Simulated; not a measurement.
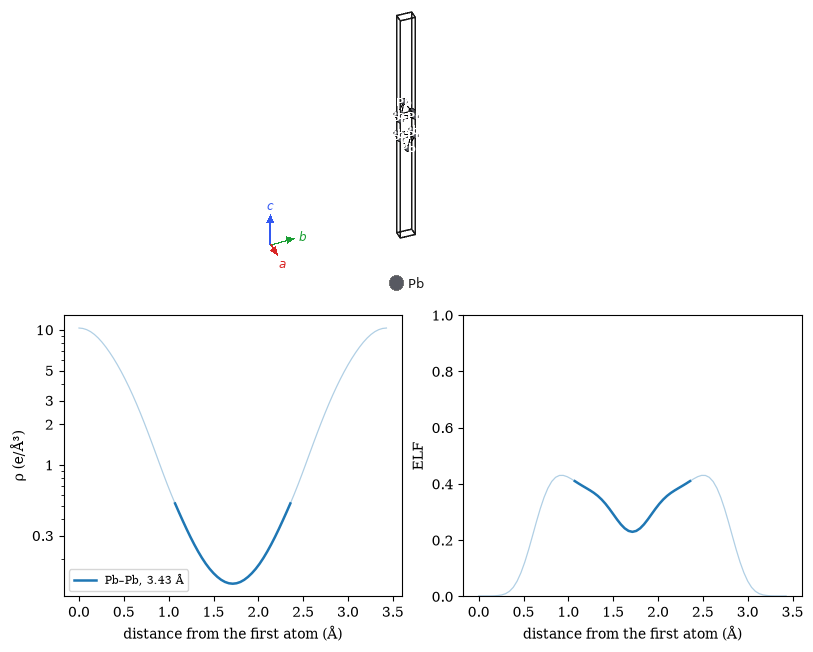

Figure 1: Pb. Valence electron density and ELF along straight lines between neighbouring atoms. Thin, pale parts lie inside the atomic spheres. The structure is drawn too.

Space group P-3m1; a cell that goes back to a database of computed crystals (as listed there, or changed since), not necessarily the ambient phase.

Method: DFT PBE+D3(BJ), scalar-relativistic, plane waves, PAW.

Core electrons are frozen (PAW), and the valence fields are smoothed inside the atomic spheres.

**What can be read from the curves?**

Pb–Pb (3.43 Å): ρ is about 0.13 e/Å³ halfway; the ELF is about 0.25 at the midpoint: no shared electron pair shows on this line.

Run time: the PBE+D3(BJ) cell relaxation behind this (4 atoms in its input) needed 1.8 min (wall time) on one thread of Arm Neoverse V2, with a peak memory of 0.62 GiB. The host was shared, and the program was a development build.
